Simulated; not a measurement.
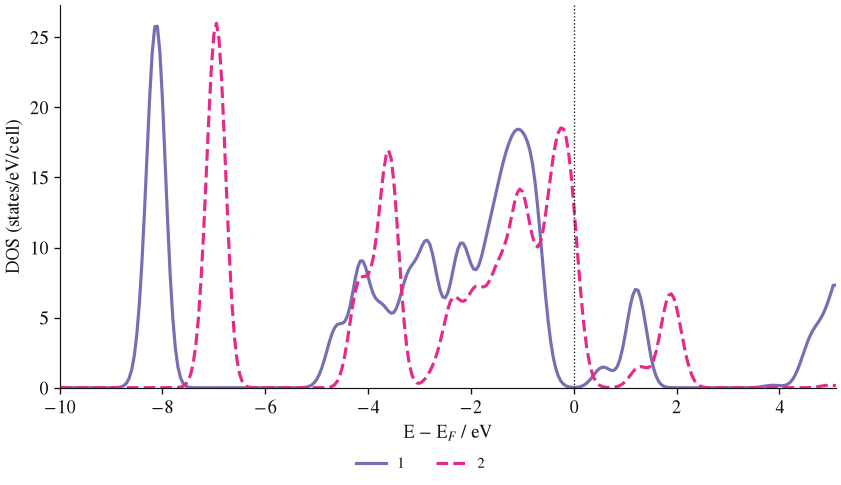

Densities of states of two runs on Cs₂PdI₆, space group I4/mmm (No. 139), 9 atoms in the cell, each from its own Fermi level, built from the levels of each run's k mesh with Gaussians 0.4 eV wide, which blur the band edges.

Input of the base run:

```
crystal:
  lattice:
    - [-4.544739, 4.544739, 4.672681]
    - [4.544739, -4.544739, 4.672681]
    - [4.544739, 4.544739, -4.672681]
  atoms:
    - { symbol: Pd, position: [0.0, 0.0, 0.0] }
    - { symbol: Cs, position: [0.75, 0.25, 0.5] }
    - { symbol: Cs, position: [0.25, 0.75, 0.5] }
    - { symbol: I, position: [0.79379, 0.79379, 0.58758] }
    - { symbol: I, position: [0.79379, 0.20621, 0.0] }
    - { symbol: I, position: [0.20621, 0.20621, 0.41242] }
    - { symbol: I, position: [0.20621, 0.79379, 0.0] }
    - { symbol: I, position: [0.65006, 0.65006, 0.0] }
    - { symbol: I, position: [0.34994, 0.34994, 0.0] }
  symmetry: { tolerance: 0.0003 }
kpoints:
  mp_grid: { grid: [3, 3, 3], shift: [0, 0, 0] }
magnetization:
  spin_polarized: false
scf:
  occupations: { method: methfessel_paxton, width: 0.1071 }
hamiltonian:
  pseudopotentials: { kind: paw }
  xc: r2scan
basis:
  ecutwfc: 500
output:
  forces: true
  stress: true
  eigenvalues: true
```

Command:
```bash
dft run input.yaml --threads 1 --pin off --max-ram 2560MiB --backend cpu --events-out ev --progress --plain --runs-dir out
```

The second run changes hamiltonian.hubbard from the default to { sites: [{ species: Pd, l: d, u_eff: 5.0 }], double_counting: fll } and total_charge from the default to 1.

Which curve is the changed run?

Answer. Curve 2. The base run has a gap of 0.99 eV on its mesh; the changed run has no gap on its mesh. Removing an electron puts the Fermi level into the valence band.

On the base run: Spin-orbit coupling is left out, which matters for I.

Run times: of two timed runs behind this (inputs of 9 atoms), the shorter took 23 s of wall time and the longer 45 s, on one thread of Arm Neoverse V2. The hosts were shared, so the times are rough. The program was a development build.
